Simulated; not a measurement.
**MoS₂: one change and its effect**

System: MoS₂ (P6₃/mmc, 6 atoms in the cell).
Method of the first run: Kohn-Sham DFT of a periodic cell, RPBE with D4, built-in PAW, no spin polarisation.

The structure derives from an entry of the Crystallography Open Database. Text and figures count atoms from 1; the logs count them from 0 in places.

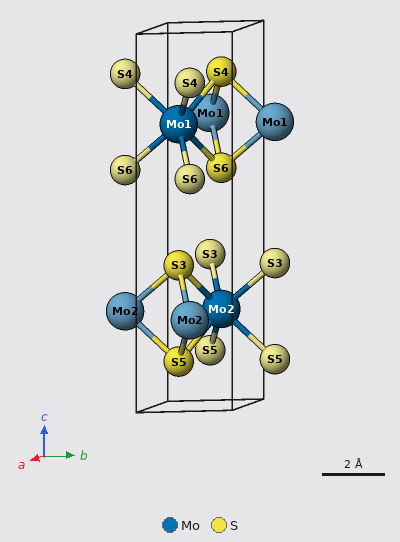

The input geometry (ball-and-stick view of the cell of the calculation, seen slightly off an axis; neighbours outside the cell are drawn fainter; atoms are numbered from 1 in the order of the input).

## The input, the first run
```yaml
crystal:
  lattice:
    - [3.169, 0.0, 0.0]
    - [-1.5845, 2.7444345046, 0.0]
    - [0.0, 0.0, 12.324]
  atoms:
    - { symbol: Mo, position: [0.6666666667, 0.3333333333, 0.75] }
    - { symbol: Mo, position: [0.3333333333, 0.6666666667, 0.25] }
    - { symbol: S, position: [0.6666666667, 0.3333333333, 0.377] }
    - { symbol: S, position: [0.3333333333, 0.6666666667, 0.877] }
    - { symbol: S, position: [0.6666666667, 0.3333333333, 0.123] }
    - { symbol: S, position: [0.3333333333, 0.6666666667, 0.623] }
hamiltonian:
  xc: rpbe
  pseudopotentials: { kind: paw }
  dispersion: d4
kpoints:
  mp_grid: { grid: [10, 10, 3] }
scf:
  occupations: { method: fermi_dirac, width: 0.05 }
output:
  forces: true
  stress: true
  eigenvalues: true
```

Command:
```bash
dft run input.yaml --threads 2 --pin off --max-ram 5120MiB --backend cpu --events-out ev --progress --plain --runs-dir out
```

Hardware: 2 threads of Arm Neoverse V1, 24 GiB of memory available, shared host.

## Output, shortened to warnings, some set-up lines, iterations and results (the first run)
```
Basis set: ecut = 420 eV, 2081 PW (Γ), exchange–correlation on 48×48×180 points (8 copies of the dense FFT grid, shifted against one another)
Symmetry: 24 space group operations
k-points: 28 of 300
Initial density: superposition of atomic densities (neutral atoms: chi_scale 0, normalization atom), corrected by the library's trained network
[...]
SCF iter   1: F=—  HF=-13558.352466 eV  |F-HF|=—  |Δ(HF+E_count)|=         —  Δρ=5.92e-3  dr2=9.91e-3  ethr=1.77e-3  ⟨swp⟩=6.5  Hψ=3860  notcnv=0
SCF iter   2: F=—  HF=-13558.363848 eV  |F-HF|=—  |Δ(HF+E_count)|=   1.14e-2  Δρ=3.41e-3  dr2=3.40e-3  ethr=1.91e-5  ⟨swp⟩=2.0  Hψ=1671  notcnv=0
SCF iter   3: F=—  HF=-13558.371021 eV  |F-HF|=—  |Δ(HF+E_count)|=   7.17e-3  Δρ=9.06e-4  dr2=1.87e-3  ethr=6.53e-6  ⟨swp⟩=2.2  Hψ=1527  notcnv=0
SCF iter   4: F=—  HF=-13558.370975 eV  |F-HF|=—  |Δ(HF+E_count)|=   4.65e-5  Δρ=2.09e-4  dr2=7.13e-5  ethr=3.60e-6  ⟨swp⟩=2.0  Hψ=1133  notcnv=0
SCF iter   5: F=—  HF=-13558.371232 eV  |F-HF|=—  |Δ(HF+E_count)|=   2.57e-4  Δρ=7.04e-5  dr2=1.96e-5  ethr=1.37e-7  ⟨swp⟩=2.0  Hψ=1381  notcnv=0
SCF iter   6: F=—  HF=-13558.371247 eV  |F-HF|=—  |Δ(HF+E_count)|=   1.53e-5  Δρ=2.62e-5  dr2=1.68e-6  ethr=3.78e-8  ⟨swp⟩=2.0  Hψ=1358  notcnv=0
SCF iter   7: F=-13558.371249 eV  HF=-13558.371248 eV  |F-HF|=5.47e-8  |Δ(HF+E_count)|=   1.51e-6  Δρ=4.70e-6  dr2=1.83e-8  ethr=1.92e-10  ⟨swp⟩=3.6  Hψ=3871  notcnv=0
SCF 1 converged in 7 iterations: F = -13558.371249 eV  dr2 = 1.83e-8
SCF converged after 7 iterations
Free energy (F): -13558.371249 eV
Harris-Foulkes:  -13558.371248 eV  (|F-HF|=5.47e-8)
Internal energy: -13558.371247 eV  (E = F + TS)
E sigma→0 (E₀):  -13558.371248 eV
Entropy (-TS):   -0.000002 eV (-0.000 meV/atom)
Fermi energy:    11.411479 eV
--- Per-component energies (eV) ---
  E_band       = -308.032255
  E_kinetic    = 1311.901826
  E_local      = -3919.983139  (includes V_loc(G=0)·N_el)
  E_nonlocal   = 394.715784
  E_hartree    = 1509.471103
  E_xc         = -758.278216
  E_vxc        = -809.897300  (∫ρ·V_xc dr)
  E_paw        = -8829.420380  (= ΣΔE_a)
  E_vpaw       = -303.709936  (= ΣTr[D̂ρ^β])
  E_aug_tail   = 0.000092  (compensation charges beyond the density's cutoff)
  E_ewald      = -3261.216446
  E_disp       = -5.233432  (pairwise vdW)
  E_core_change = -0.328438  (= ΣΔE_core)
  E_smearing   = -0.000002  (= −TS)
  E_closure    = -0.000000  (closes the sum)
  Σ components = -13558.371249   (vs F -13558.371249, Δ=0.00e0)
--- Forces (eV/Å), atoms counted from 1 ---
  atom   1  Mo     0.00000000     0.00000000     0.00000000
  atom   2  Mo     0.00000000    -0.00000000     0.00000000
  atom   3  S     -0.00000000    -0.00000000    -0.03263693
  atom   4  S     -0.00000000     0.00000000    -0.03263693
  atom   5  S      0.00000000    -0.00000000     0.03263693
  atom   6  S      0.00000000     0.00000000     0.03263693
  max |Σ_I F_I| component: 9.25e-18 eV/Å
--- Stress (GPa, compression-positive) ---
       -3.672906      -0.000000       0.000000
        0.000000      -3.672906      -0.000000
       -0.000000      -0.000000      -2.761129
  P = ⅓ Tr σ = -3.3690 GPa (-33.690 kbar)
```

The second run used a changed input.

## The two runs side by side

```csv
quantity,the first run,the second run
outcome,converged,converged
free energy per atom (eV),−2259.7285,−2254.6815
gap on the mesh (eV),0.97,0.93
pressure (GPa),−3.37,−1.59
largest force (eV/Å),0.033,0.077
SCF iterations,7,6
irreducible k-points,28,28
plane waves at Γ,2081,2081
wall time (shared host),3.1 s,2.7 s
```

What was changed in the input?

The change (lines with − go, lines with + come):
```diff
-  xc: rpbe
+  xc: pbe
```

The total energies belong to different methods, so their difference says nothing on which is more stable or more accurate. The gap on the mesh goes from 0.97 to 0.93 eV. The pressure goes from −3.37 to −1.59 GPa. The largest force goes from 0.033 to 0.077 eV/Å. The functional changes from RPBE to PBE. The SCF takes 6 iterations against 7.

## Output, shortened to warnings, some set-up lines, iterations and results (the second run)
```
Basis set: ecut = 420 eV, 2081 PW (Γ), exchange–correlation on 48×48×180 points (8 copies of the dense FFT grid, shifted against one another)
Symmetry: 24 space group operations
k-points: 28 of 300
Initial density: superposition of atomic densities (neutral atoms: chi_scale 0, normalization atom), corrected by the library's trained network
[...]
SCF iter   1: F=—  HF=-13528.075762 eV  |F-HF|=—  |Δ(HF+E_count)|=         —  Δρ=5.48e-3  dr2=7.53e-3  ethr=1.77e-3  ⟨swp⟩=6.5  Hψ=3858  notcnv=0
SCF iter   2: F=—  HF=-13528.084236 eV  |F-HF|=—  |Δ(HF+E_count)|=   8.47e-3  Δρ=3.13e-3  dr2=2.37e-3  ethr=1.45e-5  ⟨swp⟩=2.0  Hψ=1623  notcnv=0
SCF iter   3: F=—  HF=-13528.088994 eV  |F-HF|=—  |Δ(HF+E_count)|=   4.76e-3  Δρ=5.24e-4  dr2=6.92e-4  ethr=4.56e-6  ⟨swp⟩=2.0  Hψ=1351  notcnv=0
SCF iter   4: F=—  HF=-13528.088924 eV  |F-HF|=—  |Δ(HF+E_count)|=   6.98e-5  Δρ=1.15e-4  dr2=1.03e-5  ethr=1.33e-6  ⟨swp⟩=2.2  Hψ=1142  notcnv=0
SCF iter   5: F=—  HF=-13528.089070 eV  |F-HF|=—  |Δ(HF+E_count)|=   1.45e-4  Δρ=4.33e-5  dr2=1.58e-6  ethr=1.99e-8  ⟨swp⟩=2.0  Hψ=1248  notcnv=0
SCF iter   6: F=-13528.089071 eV  HF=-13528.089071 eV  |F-HF|=1.55e-8  |Δ(HF+E_count)|=   1.58e-6  Δρ=8.34e-6  dr2=9.38e-8  ethr=1.92e-10  ⟨swp⟩=3.7  Hψ=3877  notcnv=0
SCF 1 converged in 6 iterations: F = -13528.089071 eV  dr2 = 9.38e-8
SCF converged after 6 iterations
Free energy (F): -13528.089071 eV
Harris-Foulkes:  -13528.089071 eV  (|F-HF|=1.55e-8)
Internal energy: -13528.089069 eV  (E = F + TS)
E sigma→0 (E₀):  -13528.089070 eV
Entropy (-TS):   -0.000002 eV (-0.000 meV/atom)
Fermi energy:    11.308842 eV
--- Per-component energies (eV) ---
  E_band       = -312.454170
  E_kinetic    = 1312.076306
  E_local      = -3923.160394  (includes V_loc(G=0)·N_el)
  E_nonlocal   = 398.372826
  E_hartree    = 1508.573644
  E_xc         = -757.134714
  E_vxc        = -810.201629  (∫ρ·V_xc dr)
  E_paw        = -8803.052572  (= ΣΔE_a)
  E_vpaw       = -306.676778  (= ΣTr[D̂ρ^β])
  E_aug_tail   = 0.000083  (compensation charges beyond the density's cutoff)
  E_ewald      = -3261.216446
  E_disp       = -2.547802  (pairwise vdW)
  E_smearing   = -0.000002  (= −TS)
  E_closure    = -0.000000  (closes the sum)
  Σ components = -13528.089071   (vs F -13528.089071, Δ=0.00e0)
--- Forces (eV/Å), atoms counted from 1 ---
  atom   1  Mo     0.00000000     0.00000000     0.00000000
  atom   2  Mo    -0.00000000    -0.00000000     0.00000000
  atom   3  S     -0.00000000    -0.00000000    -0.07680600
  atom   4  S      0.00000000     0.00000000    -0.07680600
  atom   5  S     -0.00000000    -0.00000000     0.07680600
  atom   6  S      0.00000000     0.00000000     0.07680600
  max |Σ_I F_I| component: 1.39e-17 eV/Å
--- Stress (GPa, compression-positive) ---
       -1.679672       0.000000       0.000000
        0.000000      -1.679672      -0.000000
        0.000000      -0.000000      -1.398313
  P = ⅓ Tr σ = -1.5859 GPa (-15.859 kbar)
```

For the first run: Points of doubt noted for this run: forces on files of another functional.
